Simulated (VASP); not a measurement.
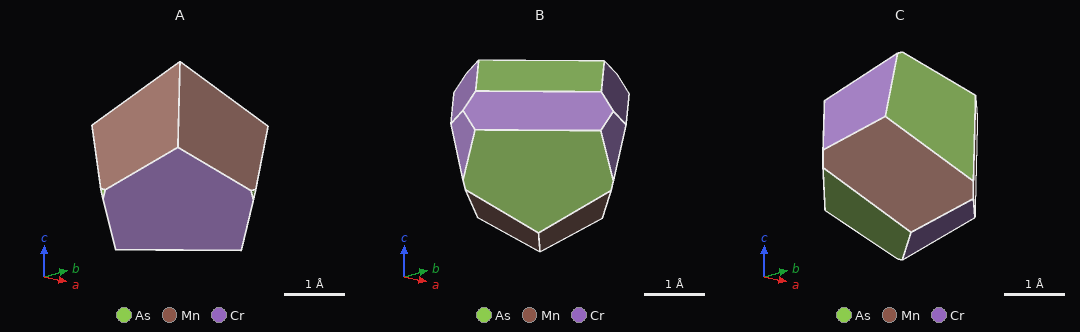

Computed Voronoi cells of the 3 sites of this structure, drawn to one scale and in one orientation; each face has the colour of the neighbour behind it.

MnCrAs, space group P4/nmm:1 (No. 129), a = 3.575 Å, b = 3.575 Å, c = 6.349 Å, α = 90.00°, β = 90.00°, γ = 90.00°

| site | Wyckoff | x | y | z |
| --- | --- | --- | --- | --- |
| As | 2c | 0.0000 | 0.5000 | 0.7352 |
| Mn | 2a | 0.0000 | 0.0000 | 0.0000 |
| Cr | 2c | 0.0000 | 0.5000 | 0.3543 |

Source: coordinates from a relaxation with VASP 6.6.1, VASP Kohn-Sham DFT of a periodic cell, PBE, VASP PAW PBE potentials, materialsproject.

Question: Which cell belongs to which site?

Answer: A is As (9 faces above 1 % of the solid angle, 12.7 Å³, facing Cr 59 %, Mn 41 %); B is Cr (13 faces above 1 % of the solid angle, 15.5 Å³, facing As 59 %, Mn 21 %, Cr 20 %); C is Mn (12 faces above 1 % of the solid angle, 12.4 Å³, facing As 41 %, Mn 39 %, Cr 21 %).

Timing: the PBE cell relaxation behind this (6 atoms in its input) took 48 min of wall time on one MPI rank of AMD EPYC 9R45 (Zen 5). Launch command: `mpirun -np 1 vasp_std > vasp.out`. The host was shared with other jobs.
